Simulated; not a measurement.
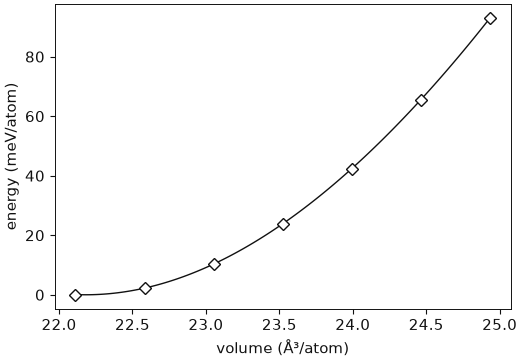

The picture above shows the energy against volume for Hf, space group Im-3m (No. 229).

Starting cell:
```cif
data_structure
_symmetry_space_group_name_H-M 'P 1'
_symmetry_Int_Tables_number 1
_cell_length_a 3.1264
_cell_length_b 3.1264
_cell_length_c 3.1264
_cell_angle_alpha 109.471
_cell_angle_beta 109.471
_cell_angle_gamma 109.471
_cell_volume 23.52
loop_
_atom_site_label
_atom_site_type_symbol
_atom_site_fract_x
_atom_site_fract_y
_atom_site_fract_z
_atom_site_occupancy
Hf1 Hf 0.00000 0.00000 0.00000 1
```

Calculation: plane-wave DFT, no spin polarisation; energies at scaled volumes of the given cell, shape and fractions fixed, counted from the fit's minimum, third-order Birch-Murnaghan fit. Level: r2SCAN.

```
       setting        value
        k mesh     10×10×10
   occupations  Fermi–Dirac
smearing width      0.05 eV
    potentials   built-in PAW
   wave cutoff       500 eV
density cutoff      2000 eV
```

This calculation gives: equilibrium volume 22.18 Å³/atom and bulk modulus 102 GPa.

Now the level changes from r2SCAN to PBE0. The second calculation uses wave cutoff 420.0 eV and k mesh 6×6×6. How do these quantities change?

The equilibrium volume rises from 22.18 to 23.04 Å³/atom (+3.9 %) and the bulk modulus rises from 102 to 113 GPa (+11 %).

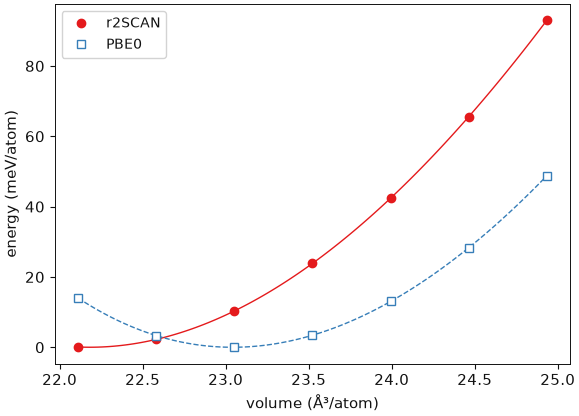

The two results together.

For r2SCAN, limits of the calculation: the fit and the printed pressures may not fully agree, or the minimum may lie near the end of the range.

For PBE0, limits of the calculation: coarse k mesh.

V0 and the bulk modulus come from third-order Birch–Murnaghan fits.

Wall times: r2SCAN single point (7 runs), 9.9 to 13 s each; PBE0 single point (7 runs), 16 to 25 s each; r2SCAN equation of state, 79 s; PBE0 equation of state, 2.4 min. They ran on 2 threads of AMD EPYC 7R43 (Zen 3) or Intel Xeon at 2.5 GHz (Skylake/Cascade Lake). The times give a sense of scale, and aren't a controlled comparison. The hosts were shared, and the program was a development build.
